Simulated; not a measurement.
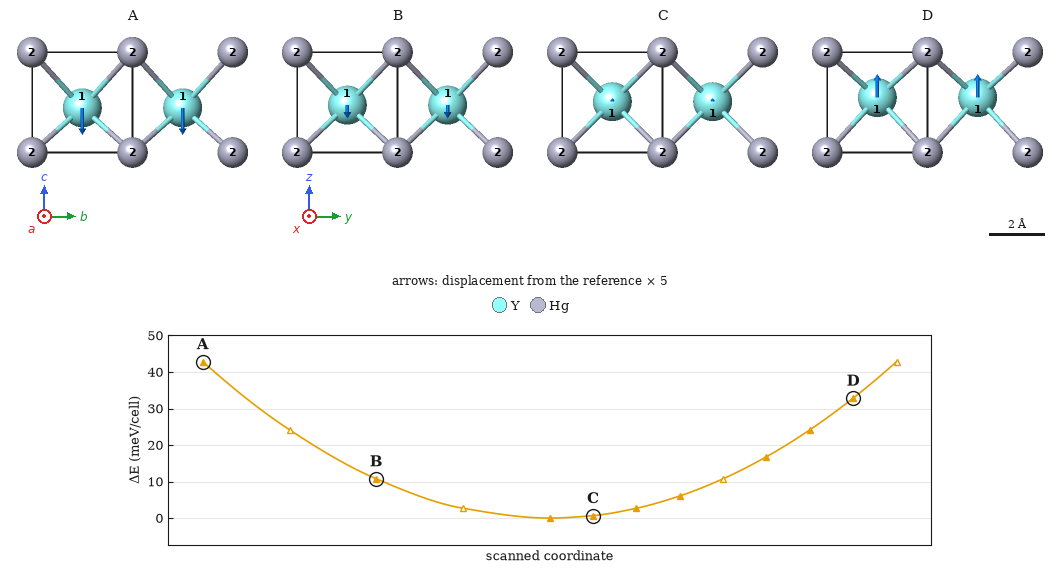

Frames of a one-coordinate scan of crystalline YHg (Pm-3m). Hollow markers are points alike by symmetry, not computed again. Style: ball-and-stick. Shown: the cell of the calculation, repeated 1 × 2 × 1 with one cell outlined, along the a axis. Blue arrows: displacements from the reference.

All numbers below come from DFT PBEsol, scalar-relativistic, plane waves, PAW. Set-up: plane-wave cutoff 420 eV; k-point mesh 14 × 14 × 14; occupations gaussian; smearing width 0.15 eV; no spin polarisation. Energies (free energies at the smearing named) are counted from the cell as listed in its source, which wasn't relaxed.

Q: Which coordinate changes from frame to frame?

A: The whole Y sublattice is shifted rigidly, along Cartesian [0 0 1], all else fixed. In the frames the displacement is −0.20 Å (A), −0.10 Å (B), 0.025 Å (C), 0.175 Å (D). Of the computed points the lowest is at the displacement 0.00 Å, 0.0 meV/cell. The end points stand at 42.8 meV/cell (−0.20 Å) and 42.8 meV/cell (0.20 Å). A fit over the points gives a curvature at zero of about 2.2 eV/Å² per cell. The well is symmetric. At the highest point the shortest interatomic distance is 3.08 Å, against 3.19 Å in the reference. The distortion takes the space group from Pm-3m to P4mm.

Cost: 9 of the runs behind this (PBEsol single point; inputs of 2 atoms) took 12 to 54 s of wall time each (median 36 s), on one thread of Arm Neoverse N1. Launch command: `dft run input.yaml --threads 1 --pin off --max-ram 2560MiB --backend cpu --events-out ev --progress --plain --runs-dir out`. The hosts were shared with other jobs. The program was a development build.
